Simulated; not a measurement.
## TiAl3: geometry relaxation (part 1 of 2)

The run: geometry relaxation of TiAl3 (slab, 8 atoms in the cell). Method and program: DFT PBE, scalar-relativistic, plane waves, PAW, PAW set soft_1, no spin polarisation.

The structure derives from a Materials Project entry. The input holds or restrains some coordinates.

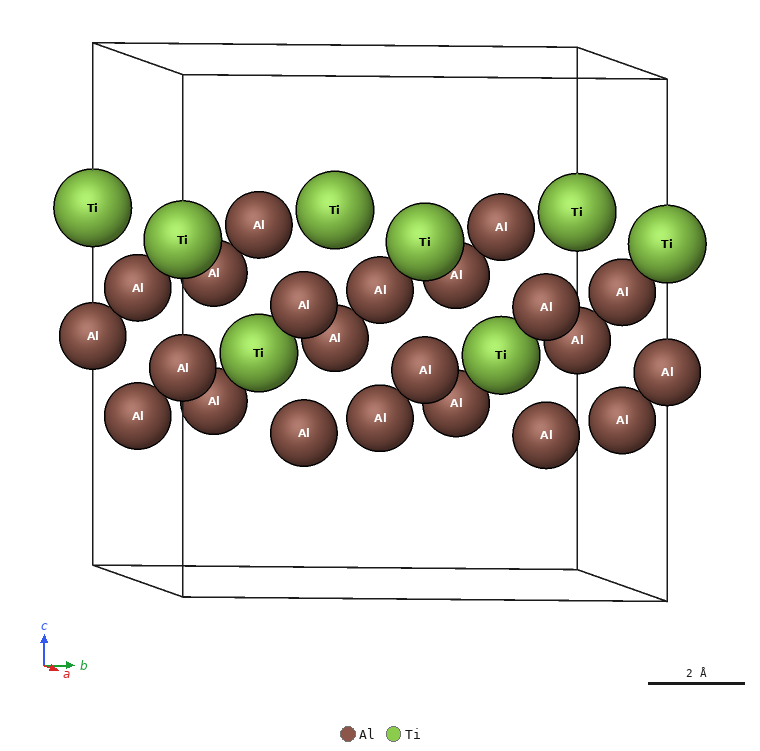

**Figure 1.** The input geometry (spheres-only view of the 1 × 2 repeat of the cell, with the vacuum cut short, seen slightly off an axis). An atom can appear more than once, as a periodic image.

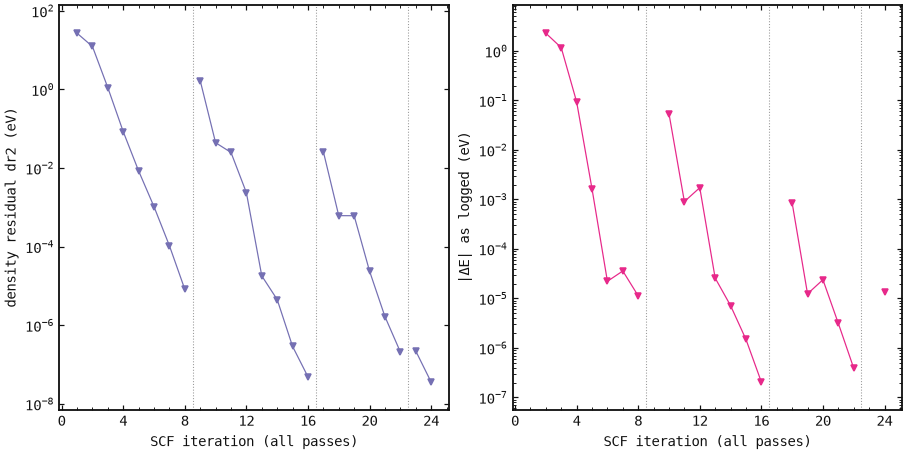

**Figure 2.** Convergence of the self-consistent field: density residual dr2 and size of the energy change against the SCF iteration. The dotted lines part the SCF passes of the relaxation: geometry steps, rejected trials and re-solves on a re-selected basis. The passes take 8, 8, 6 and 2 iterations.

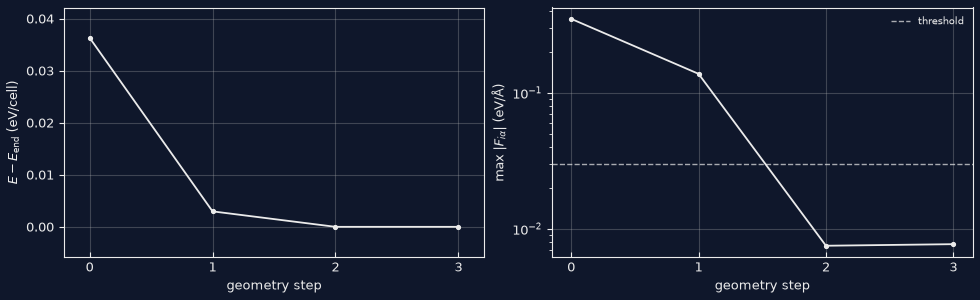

**Figure 3.** Progress of the restrained relaxation, step by step (the first geometry is step 0 here and step 1 in the log).

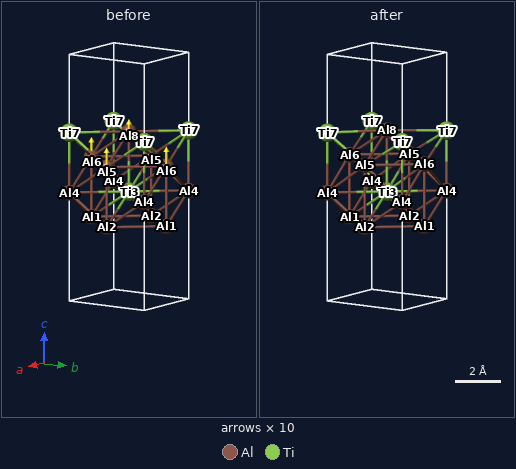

**Figure 4.** Before (left) and after (right) the restrained relaxation, at one scale (ball-and-stick view of the cell of the calculation, with the vacuum cut short, seen slightly off an axis). The yellow arrows give the displacements, magnified 10 times. The largest moves, 0.091 Å, are those of Al5 and Al6. Largest moves by element: Al 0.091 Å, Ti 0.006 Å. The cell stays as it was. Distances before and after: Al1–Al6 2.719 → 2.810 Å, Ti3–Al8 2.719 → 2.777 Å, Al5–Ti7 2.888 → 2.844 Å, Al4–Al5 2.888 → 2.932 Å. After 3 geometry steps the energy has fallen by 36.3 meV per cell of the calculation. The largest force component left free by the constraints goes from 0.35 to 0.0077 eV/Å. (Atoms are counted from 1 in the order of the input.)

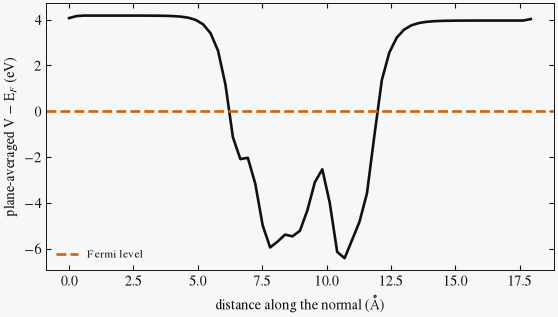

**Figure 5.** Plane average of the electrostatic potential energy of an electron across the cell, from the Fermi level. The vacuum level lies 3.96 eV above the Fermi level on the upper side and 4.18 eV on the lower.

These pictures come from the run below.

Input file
```yaml
crystal:
  lattice:
    - [5.0969736982, 0.0, 0.0]
    - [2.1961599276, 4.5995676375, 0.0]
    - [0.0, 0.0, 18.0784240741]
  atoms:
    - { symbol: Al, position: [0.5, 0.0, 0.3872018917] }
    - { symbol: Al, position: [0.0, 0.5, 0.3872018917] }
    - { symbol: Ti, position: [0.5, 0.5, 0.4624006306] }
    - { symbol: Al, position: [0.0, 0.0, 0.4624006306] }
    - { symbol: Al, position: [0.0, 0.5, 0.5375993694] }
    - { symbol: Al, position: [0.5, 0.0, 0.5375993694] }
    - { symbol: Ti, position: [0.0, 0.0, 0.6127981083] }
    - { symbol: Al, position: [0.5, 0.5, 0.6127981083] }
basis:
  ecutwfc: 420
kpoints:
  mp_grid: { grid: [6, 6, 1] }
hamiltonian:
  xc: pbe
  pseudopotentials: { kind: paw, paw: { folder: soft_1 } }
scf:
  occupations: { method: gaussian, width: 0.1 }
output:
  forces: true
  eigenvalues: true
relax:
  adjacent_minimum: "off"
  f_tol: 0.03
  max_steps: 50
  constraints: [{ sites: [0, 1, 2, 3] }]
efield:
  axis: 3
  dipole_correction: true
  ramp_width: 0.04
```

Command:
```bash
dft run input.yaml --threads 1 --pin off --max-ram 3072MiB --backend cpu --events-out ev --progress --plain --runs-dir out
```

Log
```
Engine: dft, aarch64-unknown-linux-gnu
Pseudopotentials: kind: paw
Pseudopotential: Al, paw, valence charge 3, recommended cutoff 420 eV (normal), [file]
Pseudopotential: Ti, paw, valence charge 12, recommended cutoff 420 eV (normal), [file]
Functional definition: PBE
  parameter kappa = 0.804
  parameter beta = 0.06672455060314922
  exchange = pbe_x(kappa = kappa, mu = beta*pi^2/3)
  correlation = pbe_c(beta = beta)
Crystal: 8 atoms, lattice volume = 423.828 Å³
Basis set: ecut = 420 eV, 8335 PW (Γ), exchange–correlation on 72×72×250 points (8 copies of the dense FFT grid, shifted against one another)
Bands: 29, of which v1, the nominal top of the filled ones, is band 21 counted from 1 (20 counted from 0)
Symmetry: 4 space group operations
Space group: Cmm2 (ITA 35), of the structure as read, at distance tolerance 7.5e-5 Å
k-points: 13 of 36
Non-local potential: Al, projectors of the file, l = 0: 2, l = 1: 2, l = 2: 1
Non-local potential: Ti, projectors of the file, l = 0: 3, l = 1: 2, l = 2: 3, l = 3: 1
PAW form: soft (Blöchl's): semilocal exchange-correlation on the pseudo side does not see the compensation charge
PAW one-centre angular grid: Al, 110 points (default); XC on 64 Gauss nodes
PAW one-centre angular grid: Ti, 590 points (default); XC on 64 Gauss nodes
Initial density: superposition of atomic densities (neutral atoms: chi_scale 0, normalization atom)
Initial wavefunctions: pseudopotential atomic-orbital guess
Functional: x = pbe(κ = 0.804, μ = 0.2195149727645171), c = pbe(β = 0.06672455060314922)
SCF iter   1: F=—  HF=-8225.720727 eV  |F-HF|=—  |Δ(HF+E_count)|=         —  Δρ=3.28e-2  dr2=2.70e1  ethr=3.10e-3  p=-0.000 e·Å  D=-1.10e-7 V/Å  ΔV_dip=0.00 eV  dr2_dipole=6.04e-1  V_vac-E_F(+/−)=7.17/7.17 eV  ⟨swp⟩=8.8  Hψ=2108  notcnv=0
efield: sawtooth ramp at fractional position 0.9800 (placed from the atoms, in the widest stretch of the axis that holds none; the zero of the levels goes with the place), width 0.0400; the density the first Hamiltonian is built on has a dipole p = -0.000 e·Å; the dipole correction subtracts the counter field D = -1.10e-7 V/Å, which shifts the + side's vacuum level by +0.00 eV against the − side's; the planar-averaged density in the ramp window peaks in size at 8.1e-7 e/Å³
preconditioner: auto → LDOS  [metal: Δε(μ)=0.059 eV  Ē_g=4.589 eV  σ=0.100 eV  W_gap=0.32  n_scr=52 (ndim 8)  ℏωp=9.2 eV  f_vac=0.513  D(μ)=5.89/eV (n_scr^D=34)  β→1.0]
SCF iter   2: F=—  HF=-8223.427208 eV  |F-HF|=—  |Δ(HF+E_count)|=    2.29e0  Δρ=2.64e-2  dr2=1.24e1  ethr=3.10e-3  p=-0.293 e·Å  D=-1.25e-1 V/Å  ΔV_dip=2.26 eV  dr2_dipole=1.60e0  V_vac-E_F(+/−)=4.46/2.20 eV  ⟨swp⟩=4.6  Hψ=1116  notcnv=0  defer=30
SCF iter   3: F=—  HF=-8222.257827 eV  |F-HF|=—  |Δ(HF+E_count)|=    1.17e0  Δρ=7.94e-3  dr2=1.11e0  ethr=3.10e-3  p=-0.032 e·Å  D=-1.35e-2 V/Å  ΔV_dip=0.24 eV  dr2_dipole=8.99e-2  V_vac-E_F(+/−)=4.87/4.63 eV  ⟨swp⟩=4.5  Hψ=1095  notcnv=0  defer=18
SCF iter   4: F=—  HF=-8222.163732 eV  |F-HF|=—  |Δ(HF+E_count)|=   9.41e-2  Δρ=2.06e-3  dr2=8.45e-2  ethr=2.64e-3  p=0.001 e·Å  D=4.46e-4 V/Å  ΔV_dip=-0.01 eV  dr2_dipole=1.45e-3  V_vac-E_F(+/−)=4.27/4.28 eV  ⟨swp⟩=2.0  Hψ=442  notcnv=0  defer=19
SCF iter   5: F=—  HF=-8222.162092 eV  |F-HF|=—  |Δ(HF+E_count)|=   1.64e-3  Δρ=9.51e-4  dr2=8.46e-3  ethr=2.01e-4  p=0.013 e·Å  D=5.71e-3 V/Å  ΔV_dip=-0.10 eV  dr2_dipole=8.69e-4  V_vac-E_F(+/−)=4.04/4.14 eV  ⟨swp⟩=2.0  Hψ=518  notcnv=0  defer=19
SCF iter   6: F=—  HF=-8222.162114 eV  |F-HF|=—  |Δ(HF+E_count)|=   2.22e-5  Δρ=3.77e-4  dr2=1.04e-3  ethr=2.01e-5  p=0.026 e·Å  D=1.11e-2 V/Å  ΔV_dip=-0.20 eV  dr2_dipole=8.46e-5  V_vac-E_F(+/−)=4.00/4.20 eV  ⟨swp⟩=2.0  Hψ=481  notcnv=0  defer=20
SCF iter   7: F=—  HF=-8222.162150 eV  |F-HF|=—  |Δ(HF+E_count)|=   3.59e-5  Δρ=8.47e-5  dr2=1.06e-4  ethr=2.48e-6  p=0.033 e·Å  D=1.40e-2 V/Å  ΔV_dip=-0.25 eV  dr2_dipole=1.04e-6  V_vac-E_F(+/−)=3.97/4.22 eV  ⟨swp⟩=2.2  Hψ=521  notcnv=0  defer=20
SCF iter   8: F=-8222.162157 eV  HF=-8222.162161 eV  |F-HF|=4.24e-6  |Δ(HF+E_count)|=   1.13e-5  Δρ=3.70e-5  dr2=8.25e-6  ethr=5.36e-8  p=0.035 e·Å  D=1.48e-2 V/Å  ΔV_dip=-0.27 eV  dr2_dipole=4.30e-9  V_vac-E_F(+/−)=3.95/4.22 eV  ⟨swp⟩=15.8  Hψ=2533  notcnv=0
SCF 1 converged in 8 iterations: F = -8222.162157 eV  dr2 = 8.25e-6
  greatest PAW one-centre occupation: 0.999 electrons in one spin orbital (limit 2), on the Ti atom at site 2 (counted from 0), in its partial waves of l = 0
relax step   1: F+E_penalty+E_count = -8222.16215703 eV  Δ(F+E_penalty+E_count) = +0.000e0 eV  max|allowed force component| = 3.511e-1 eV/Å  Δτ_max = 0.0000 Å  (8 SCF iters, dr2 threshold 2.25e-5 eV, accepted)
Initial density: handed on by an earlier stage of this run
Initial wavefunctions: those handed on with the density
```

Time and hardware: a run of the PBE relaxation behind this (8 atoms in its input) took 66 s of wall time on one thread of Arm Neoverse V1, with a peak memory of 0.54 GiB. The host was shared, so the time is rough. The program was a development build.
